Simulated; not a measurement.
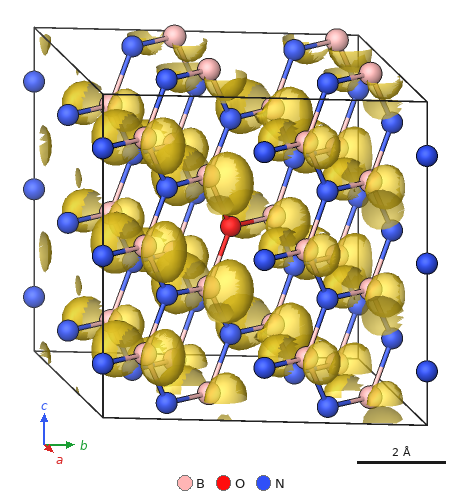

*O on a nitrogen site in BN (48-site supercell, charge +1 at the neutral defect's positions). Change of density from the neutral defect, for each electron removed, positive where density is lost: yellow surfaces at +0.006, none at −0.006 1/Å³, in the supercell (defect at the centre) seen slightly off an axis (the regions close to the nuclei are left out). Cores are masked to 0.7 Å (B), 0.6 Å (O) and 0.6 Å (N).*

Host space group P1; k mesh 2×2×2, Gaussian smearing of 0.05 eV; spin-polarised; the charge is compensated by a uniform background, with no correction for the cell's size. The host cell comes from a database of computed structures, not from a measurement. Periodic copies of the defect are only 7.4 Å apart, so its states may overlap. The defect started at one place with small seeded moments; other sites and spin states weren't tried.

Method: DFT PBE, scalar-relativistic, plane waves, PAW.

Core electrons are frozen (PAW), so the fields are smoothed inside the atomic spheres.

**Does the defect hold the charge?**

The map is the change of the whole density, so it holds the host's screening as well as the carrier: under 10 % of it stands above the even share that like atoms far from the site hold, and under 10 % lies on the four atoms within 1.6 Å of the site, out of 48.
- Shares are sums over atomic cells sized by the Bader volumes.
- Neither charge state keeps a moment in this calculation; in the one with an odd electron count both spins share partly filled bands, which isn't shown to be the ground state.
- The neutral cell has no gap at its Fermi level: its highest electrons sit in a partly filled band, so moments needn't be whole; PBE's narrow gaps, its spreading of carriers and the small cell can add to this.

Run times: 4 timed runs behind this (inputs of 48 atoms) needed 4.6 s to 4.8 min of wall time each, on 4 threads of Intel Xeon Platinum 8259CL (Skylake/Cascade Lake). Launch command: `dft run input.yaml --threads 4 --pin off --max-ram 10240MiB --backend cpu --events-out ev --progress --plain --runs-dir out`. The machines were shared with other jobs. The program was a development build.
